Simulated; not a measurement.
# Energy of Li along a strain of the cell

System: Li (1 atom in the cell).
Method: DFT PBEsol, scalar-relativistic, plane waves, PAW, no spin polarisation.

The 5 runs differ only in the geometry, by a strain of the cell at fixed fractional positions. Against run 3, the strain is εxx = η and εyy = η. The structure derives from an entry of the Crystallography Open Database.

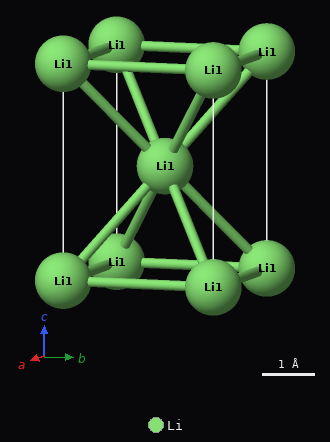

Figure 1. The structure of run 3 (ball-and-stick view of the cell 2 times as large as that of the calculation, set on its symmetry axes, seen slightly off an axis; atoms are numbered from 1 in the order of the input). An atom can appear more than once, as a periodic image.

### Input of run 3
```yaml
crystal:
  lattice:
    - [0.0, 2.202, 2.13594]
    - [2.202, 0.0, 2.13594]
    - [2.202, 2.202, 0.0]
  atoms:
    - { symbol: Li, position: [0.0, 0.0, 0.0] }
basis:
  ecutwfc: 420
kpoints:
  mp_grid: { grid: [18, 18, 18] }
hamiltonian:
  xc: pbesol
scf:
  occupations: { method: gaussian, width: 0.15 }
output:
  forces: true
  stress: true
  eigenvalues: true
```

Command:
```bash
dft run input.yaml --threads 1 --pin off --max-ram 2560MiB --backend cpu --events-out ev --progress --plain --runs-dir out
```

Run 2 differs from it as follows:
```diff
-    - [0.0, 2.202, 2.13594]
-    - [2.202, 0.0, 2.13594]
-    - [2.202, 2.202, 0.0]
+    - [0.0, 2.16897, 2.13594]
+    - [2.16897, 0.0, 2.13594]
+    - [2.16897, 2.16897, 0.0]
```

### Results, with one run withheld

```tsv
run	strain parameter η (%)	free energy per atom, from the lowest run given (meV)	pressure (GPa)
1	−3.0000	0.22	0.50
2	−1.5000	?	?
3	0.0000	0.00	−0.34
4	1.5000	2.27	−0.69
5	3.0000	5.88	−1.00
```

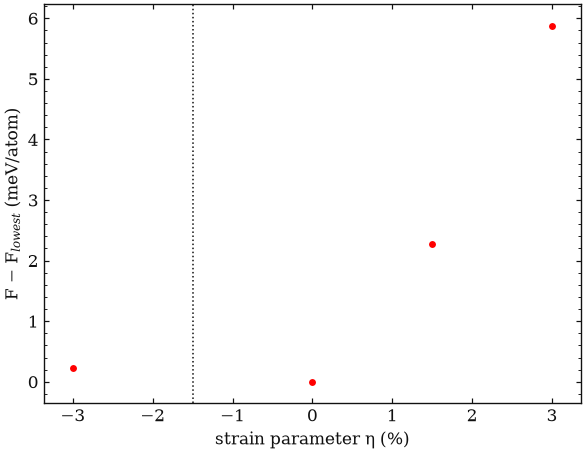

Figure 2. Free energy per atom of the runs given; the dotted line marks run 2.

What should run 2 give?

A quadratic polynomial in the coordinate, fitted to the 4 runs given, misses them by at most 0.05 meV per atom. With x = η − 0.3750, it reads F = 0.44293 + 1.1992 x + 0.33515 x² (meV per atom). At run 2 it gives −0.63 meV per atom, and the run itself gives −0.75. The fit has its minimum at η = −1.4140 %.

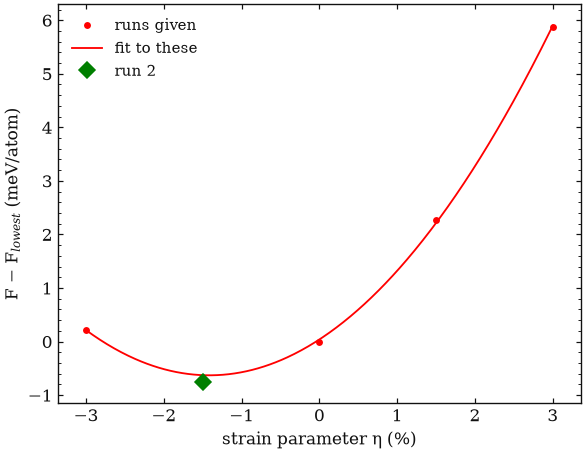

Figure 3. The fit and the withheld run.

### Output, shortened to warnings, some set-up lines, iterations and results (run 2)
```
Basis set: ecut = 420 eV, 403 PW (Γ), exchange–correlation on 48×48×48 points (8 copies of the dense FFT grid, shifted against one another)
Symmetry: 16 space group operations
k-points: 480 of 5832
Initial density: superposition of atomic densities (neutral atoms: chi_scale 0, normalization atom), corrected by the library's trained network
[...]
SCF iter   1: F=—  HF=-203.003602 eV  |F-HF|=—  |Δ(HF+E_count)|=         —  Δρ=1.46e-3  dr2=1.34e-4  ethr=1.77e-3  ⟨swp⟩=4.2  Hψ=21993  notcnv=0
SCF iter   2: F=—  HF=-203.003120 eV  |F-HF|=—  |Δ(HF+E_count)|=   4.83e-4  Δρ=5.64e-4  dr2=1.99e-5  ethr=4.46e-6  ⟨swp⟩=2.2  Hψ=7300  notcnv=0
SCF iter   3: F=—  HF=-203.003037 eV  |F-HF|=—  |Δ(HF+E_count)|=   8.27e-5  Δρ=2.34e-5  dr2=9.04e-8  ethr=6.62e-7  ⟨swp⟩=2.0  Hψ=3456  notcnv=0
SCF iter   4: F=-203.003037 eV  HF=-203.003037 eV  |F-HF|=1.54e-10  |Δ(HF+E_count)|=   1.92e-7  Δρ=1.79e-6  dr2=5.23e-10  ethr=3.01e-9  ⟨swp⟩=2.0  Hψ=3375  notcnv=0
SCF iter   5: F=-203.003037 eV  HF=-203.003037 eV  |F-HF|=1.14e-13  |Δ(HF+E_count)|=  7.22e-11  Δρ=1.88e-8  dr2=3.25e-14  ethr=1.74e-11  ⟨swp⟩=2.2  Hψ=3296  notcnv=0
SCF iter   6: F=-203.003037 eV  HF=-203.003037 eV  |F-HF|=5.68e-14  |Δ(HF+E_count)|=  8.53e-14  Δρ=9.90e-10  dr2=1.00e-16  ethr=1.00e-12  ⟨swp⟩=1.7  Hψ=8622  notcnv=0
SCF 1 converged in 6 iterations: F = -203.003037 eV  dr2 = 1.00e-16
SCF converged after 6 iterations
Free energy (F): -203.003037 eV
Harris-Foulkes:  -203.003037 eV  (|F-HF|=5.68e-14)
Internal energy: -202.998450 eV  (E = F + TS)
E sigma→0 (E₀):  -203.000743 eV
Entropy (-TS):   -0.004586 eV (-4.586 meV/atom)
Fermi energy:    1.054121 eV
--- Per-component energies (eV) ---
  E_band       = -90.051482
  E_kinetic    = 21.198327
  E_local      = -131.717749  (includes V_loc(G=0)·N_el)
  E_nonlocal   = -33.193640
  E_hartree    = 39.047001
  E_xc         = -9.904239
  E_vxc        = -12.823617  (∫ρ·V_xc dr)
  E_paw        = -19.590337  (= ΣΔE_a)
  E_vpaw       = -11.608812  (= ΣTr[D̂ρ^β])
  E_aug_tail   = 0.000008  (compensation charges beyond the density's cutoff)
  E_ewald      = -68.837821
  E_smearing   = -0.004586  (= −TS)
  E_closure    = -0.000000  (closes the sum)
  Σ components = -203.003037   (vs F -203.003037, Δ=0.00e0)
--- Forces (eV/Å), atoms counted from 1 ---
  atom   1  Li     0.00000000     0.00000000    -0.00000000
  max |Σ_I F_I| component: 4.43e-33 eV/Å
--- Stress (GPa, compression-positive) ---
        0.020144      -0.000000       0.000000
       -0.000000       0.020144       0.000000
        0.000000       0.000000       0.121191
  P = ⅓ Tr σ = 0.0538 GPa (0.538 kbar)
```

Cost: 5 timed runs behind this (PBEsol single point) took 1.7 to 3.7 s of wall time each (median 3.6 s), on one thread of Arm Neoverse V1. The hosts were shared with other jobs. The program was a development build.
